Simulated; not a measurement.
## Nudged elastic band, with input and output: W$_{8}$Te$_{15}$ (part 4 of 4)

Continued. System: W$_{8}$Te$_{15}$ (defect cell, 23 atoms in the cell). Method: DFT with PBE, PAW plane waves, no spin polarisation; cutoff 420 eV, 2×2×1 k-mesh, Fermi–Dirac smearing of 0.05 eV. The structure derives from an entry of the Crystallography Open Database.

Geometry of the input (Å; fractional positions):
```
6.2726  0.0000  0.0000
0.0000  6.9816  0.0000
0.0000  0.0000  14.0491
W  0.5409  -0.0015  0.9827
W  0.4609  0.2472  0.4872
W  0.9029  0.2517  -0.0011
W  0.1051  -0.0013  0.4992
Te 0.2942  0.2530  0.0959
Te 0.7116  0.0002  0.5973
Te 0.3538  -0.0030  0.3461
Te 0.6410  0.2481  0.8437
Te 0.8538  0.2503  0.3891
Te 0.1499  -0.0031  0.8860
Te 0.7983  0.0015  0.1390
Te 0.1964  0.2515  0.6436
W  0.5458  0.5017  0.9855
W  0.4639  0.7481  0.4841
W  0.9008  0.7477  0.0011
W  0.0997  0.4988  0.4981
Te 0.2959  0.7492  0.0981
Te 0.7107  0.5013  0.5965
Te 0.3590  0.4968  0.3446
Te 0.6433  0.7498  0.8438
Te 0.8464  0.7523  0.3873
Te 0.1469  0.4956  0.8889
Te 0.8014  0.4980  0.1404
```

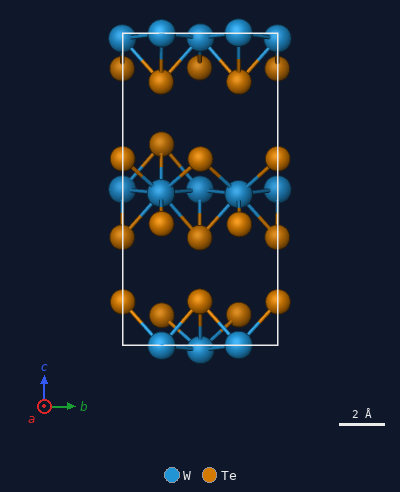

*The input geometry (ball-and-stick view of the cell of the calculation, along the a axis).*

## The last band as extended XYZ, continued
```
23
Lattice="6.2726 0.0000 0.0000 0.0000 6.9816 0.0000 0.0000 0.0000 14.0491" Properties=species:S:1:pos:R:3:forces:R:3 image=5 energy=-187777.99184
W     3.3666   -0.0305   13.8484    0.0129   0.0062  -0.0007
W     2.8634    1.8758    6.7532   -0.0284   0.0028   0.0148
W     5.5822    1.7533    0.0031    0.0119   0.0057   0.0015
W     0.7850    0.0877    6.9836   -0.0292   0.0158  -0.0003
Te    1.7892    1.7265    1.3507    0.0115   0.0062  -0.0013
Te    7.4111   -1.6758    8.9977    0.1542  -0.0480  -0.0186
Te    2.3229    0.0285    4.7923   -0.0354   0.0149   0.0084
Te    3.9885    1.7148   11.8430    0.0109   0.0070  -0.0001
Te    5.3684    1.7570    5.4676   -0.0394  -0.0101  -0.0266
Te    0.8801   -0.0212   12.5118    0.0132   0.0062  -0.0038
Te    4.9952   -0.0241    1.9898    0.0075   0.0086   0.0048
Te    1.3212    1.7587    9.0185   -0.0262  -0.0160   0.0144
W     3.3615    3.4745   13.8421    0.0114   0.0083  -0.0008
W     2.8151    5.1810    6.7759   -0.0355  -0.0067   0.0002
W     5.5808    5.1861   -0.0043    0.0110   0.0097   0.0014
W     0.6866    3.4928    6.9973   -0.0295  -0.0330  -0.0078
Te    1.7841    5.2110    1.3541    0.0106   0.0090  -0.0001
Te    4.4225    3.5246    8.3799   -0.0133   0.0166  -0.0038
Te    2.2069    3.5277    4.7320   -0.0270  -0.0208  -0.0033
Te    3.9761    5.2190   11.8330    0.0196   0.0082  -0.0033
Te    5.3227    5.3057    5.5558   -0.0320  -0.0056   0.0232
Te    0.8911    3.4686   12.4690    0.0096   0.0078   0.0034
Te    4.9788    3.4725    2.0238    0.0117   0.0070  -0.0017
23
Lattice="6.2726 0.0000 0.0000 0.0000 6.9816 0.0000 0.0000 0.0000 14.0491" Properties=species:S:1:pos:R:3:forces:R:3 image=6 energy=-187778.02761
W     3.5783   -0.0060   13.8571    0.0022   0.0045   0.0007
W     2.6472    1.8346    6.7643    0.0012  -0.0051  -0.0014
W     5.7908    1.7665    0.0082   -0.0025  -0.0045  -0.0012
W     0.6011   -0.0157    6.9888    0.0006   0.0053   0.0072
Te    1.9985    1.7431    1.3542    0.0021  -0.0001  -0.0041
Te    7.3656   -1.7226    9.0212    0.0051   0.0084  -0.0011
Te    2.1318   -0.0047    4.7897    0.0007  -0.0001   0.0070
Te    4.1854    1.7326   11.8434    0.0023  -0.0004   0.0015
Te    5.1499    1.7092    5.5160   -0.0062   0.0003  -0.0009
Te    1.0881   -0.0061   12.5227    0.0003  -0.0003   0.0002
Te    5.1939   -0.0056    2.0045   -0.0007  -0.0005  -0.0033
Te    1.0723    1.7129    9.0135   -0.0041   0.0009   0.0052
W     3.5721    3.4850   13.8473   -0.0018  -0.0052  -0.0079
W     2.6544    5.1363    6.7633   -0.0046   0.0054   0.0108
W     5.7912    5.2026    0.0090   -0.0050   0.0054  -0.0002
W     0.5039    3.4947    7.0015    0.0035  -0.0151  -0.0052
Te    1.9988    5.2267    1.3547    0.0028   0.0000  -0.0064
Te    4.2435    3.4853    8.3806   -0.0020  -0.0037  -0.0065
Te    2.0227    3.4858    4.7265   -0.0043   0.0037   0.0087
Te    4.1871    5.2373   11.8435    0.0005  -0.0008   0.0038
Te    5.1551    5.2595    5.4985    0.0079   0.0008  -0.0023
Te    1.0988    3.4847   12.4772   -0.0006   0.0001  -0.0009
Te    5.1771    3.4840    2.0307    0.0025   0.0011  -0.0036
```

## Key numbers

| quantity | value |
| --- | --- |
| outcome | converged |
| highest image above the start | 1.334 eV |
| highest image above the end | 1.919 eV |
| electrons treated | 352 |
| wall time | 12 min (CPU time 41 min) |
| peak memory | 3.6 GiB |

## Notes

Spin–orbit coupling is left out, which matters for W. The k-point mesh may be coarse for a cell of this size, so the results may not be converged. The order of the saddle point was not checked.

Hardware: 4 threads of Arm Neoverse V2. The host was shared with other jobs. The program was a development build.
